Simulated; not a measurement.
Read the following structure.

```xyz
6
Lattice="4.6065 0.0000 0.0000 0.0000 4.6065 0.0000 0.0000 0.0000 3.3790" Properties=species:S:1:pos:R:3 pbc="T T T"
W     2.3033    2.3033    1.6895
W     0.0000    0.0000    0.0000
O     3.6830    3.6830    1.6895
O     0.9236    0.9236    1.6895
O     3.2268    1.3797    0.0000
O     1.3797    3.2268    0.0000
```

### Characterise the structure given above.

It has the composition WO₂. It is primitive tetragonal, space group P4_2/mnm (No. 136). The structure is of the kind named rutile. Cell content 2 W, 4 O; Z = 2. Each W atom is coordinated by six O in a distorted octahedral arrangement at 1.95 to 2.14 Å. O is coordinated by three W at 1.95 to 2.14 Å. Some metal-metal contacts may not be counted. The bonds build a three-dimensional framework.

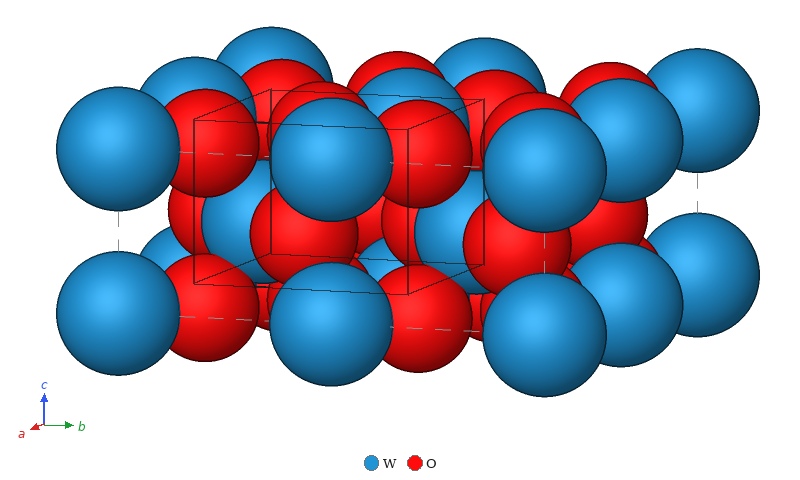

Shown here is a space-filling view of the crystal, taken slightly off an axis. The solid frame is a single conventional unit cell within a 2×2×1 block.

Origin of the cell: a structure listed in the Materials Project, with elements exchanged, so it need not be a known form of the compound. Earlier steps of the study may have refined or changed the cell and positions. It went into a calculation with the program.

The run behind this (6 atoms in its input, 2 SCF iterations) took 18 s (wall time) on one thread of Arm Neoverse V2, with a peak memory of 0.43 GiB. The command was `dft run input.yaml --threads 1 --pin off --max-ram 2560MiB --backend cpu --events-out ev --progress --plain --runs-dir out`. The host was shared, so the time is rough. The program was a development build.
